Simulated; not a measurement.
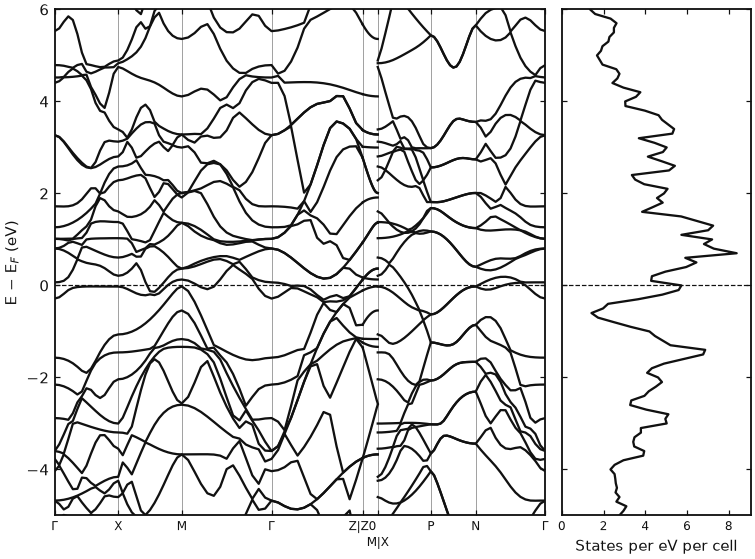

Band structure and density of states. Energies are counted from the Fermi level.

Which of these calculations gave it?
A. BaMg$_{2}$Sb$_{2}$, space group P-3m1 (No. 164), 5 atoms in the cell; r2SCAN
B. AlRh, space group P1, 16 atoms in the cell; PBE
C. SrC$_{2}$, space group C2/c (No. 15), 6 atoms in the cell; PBEsol
D. VSb$_{2}$, space group I4/mcm, 6 atoms in the cell; PBEsol, no spin polarisation

Answer. D. A metal: bands cross the Fermi level along this path. The last band that the electron count would fill rises to 0.45 eV above the Fermi level between M and Γ, leaving holes there, and the next band dips to 0.63 eV below it at P, holding electrons: an overlap of 1.07 eV. At Γ the nearest levels lie 0.28 eV below and 0.07 eV above the Fermi level. A body-centred tetragonal lattice: the path Γ–X–M–Γ–Z|Z0–M|X–P–N–Γ runs through the special points of its Brillouin zone.

DFT PBEsol, scalar-relativistic, plane waves, PAW, no spin polarisation, 8×8×8 k mesh, 420 eV cutoff.

The run has no spin polarisation, so a magnetic state may lie lower.

Wall-clock times: PBE single point (16 atoms), 85 s on 4 threads; r2SCAN single point (5 atoms), 2.2 min on one thread; PBEsol single point (2 runs, 6 atoms), 2.3 to 2.7 min each on one thread. They ran on Arm Neoverse V1. The times give a sense of scale, and aren't a controlled comparison. The hosts were shared, so the times are rough. The program was a development build.
